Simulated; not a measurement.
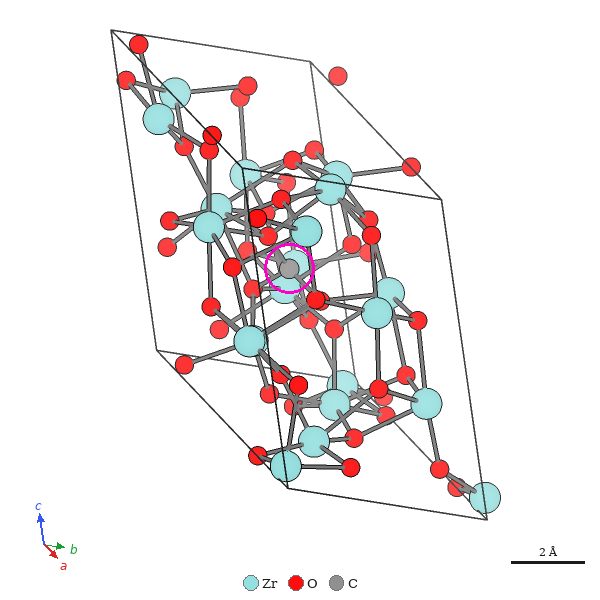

The crystal in a ball-and-stick representation, seen from a general direction. The parallelepiped is the supercell. The host is ZrO2, in a cell of 48 sites, and the cell carries a charge of +3. A ring marks the defect's site.

**What kind of defect was put in?**

An interstitial carbon atom. It is bonded to three O in a trigonal pyramidal arrangement at about 1.4 Å. Some metal-metal contacts may not be counted.

Computational set-up: DFT PBE, scalar-relativistic, plane waves, PAW, 420 eV cutoff, the zone sampled with 2×2×2 points, Gaussian smearing of 0.01 eV, collinear spins.

**Is the defect magnetic?**

Yes, a net moment of 1.0 μB per cell in this solution.

The atoms were relaxed in the host's cell with the program, DFT PBE, scalar-relativistic, plane waves, PAW.

The PBE relaxation behind this (49 atoms in its input) took 16 min of wall time on 4 threads of Intel Xeon Platinum 8375C (Ice Lake), with a peak memory of 3.1 GiB. The machine was shared, and the program was a development build.
